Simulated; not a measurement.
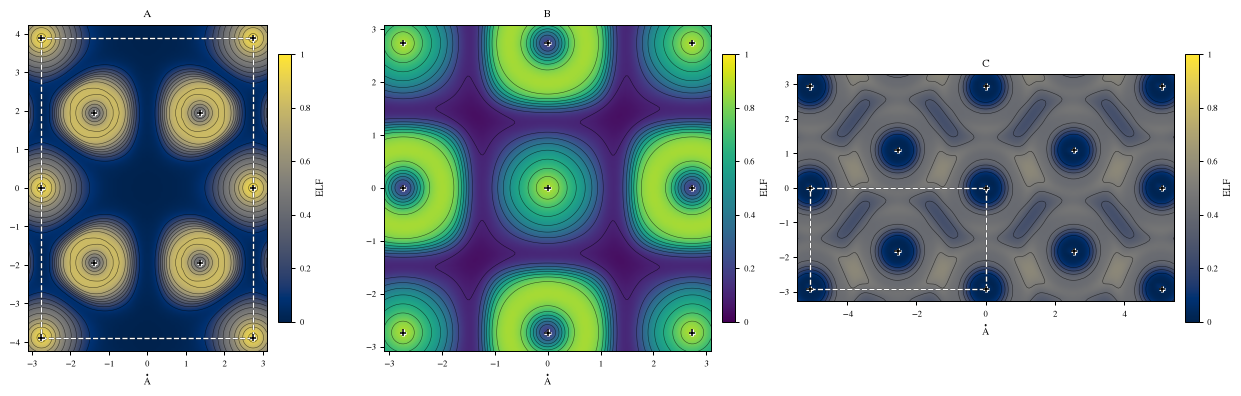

The electron localisation function of 3 systems, each on a plane through atoms (crosses mark nuclei in the plane).

The calculation used Kohn-Sham DFT of a periodic cell, LDA, built-in PAW.

System 1: Ge, the (010) plane of the conventional cell. Space group Imma; a cell that goes back to a database of computed crystals (as listed there, or changed since), not necessarily the ambient phase; computed pressure about −7 GPa in this cell.

```
Ge
1.0
     5.08970    0.00000    0.00000
     0.00000    5.40571    0.00000
     0.00000    0.00000    2.93026
Ge
4
Direct
  0.00000 0.75000 0.06406
  0.50000 0.25000 0.56406
  0.00000 0.25000 0.93594
  0.50000 0.75000 0.43594
```

System 2: AgCl, the (100) plane of the conventional cell. Space group Fm-3m; computed pressure about −4 GPa in this cell.

```
Ag Cl
1.0
     5.47000    0.00000    0.00000
     0.00000    5.47000    0.00000
     0.00000    0.00000    5.47000
Ag Cl
4 4
Direct
  0.00000 0.00000 0.00000
  0.50000 0.50000 0.00000
  0.50000 0.00000 0.50000
  0.00000 0.50000 0.50000
  0.50000 0.00000 0.00000
  0.00000 0.50000 0.00000
  0.00000 0.00000 0.50000
  0.50000 0.50000 0.50000
```

System 3: CdF₂, the (011) plane of the conventional cell. Space group Fm-3m; computed pressure about −11 GPa in this cell.

**Match each panel to its system.**

Panel A is system 3, CdF₂: the plane holds Cd and F. Cd–F (2.38 Å): the ELF is about 0.05 at the midpoint; no localised pair shows between them. Panel B is system 2, AgCl: the plane holds Ag and Cl. Ag–Cl (2.73 Å): the ELF peaks at about 0.85 in the valence shell of Cl, 0.7 Å from its nucleus, and drops to about 0.10 between the two atoms; no shared electron pair shows on this line. Panel C is system 1, Ge: the plane holds Ge.

Run times: 3 timed runs behind this (LDA single point; inputs of 2 to 3 atoms) needed 0.48 to 1.6 s of wall time each, on 2 threads of AMD EPYC 9R45 (Zen 5) or Intel Xeon Platinum 8259CL (Skylake/Cascade Lake). Launch command: `dft run input.yaml --threads 2 --pin off --max-ram 5632MiB --backend cpu --events-out ev --progress --plain --runs-dir out`. The hosts were shared, so the times are rough. The program was a development build.
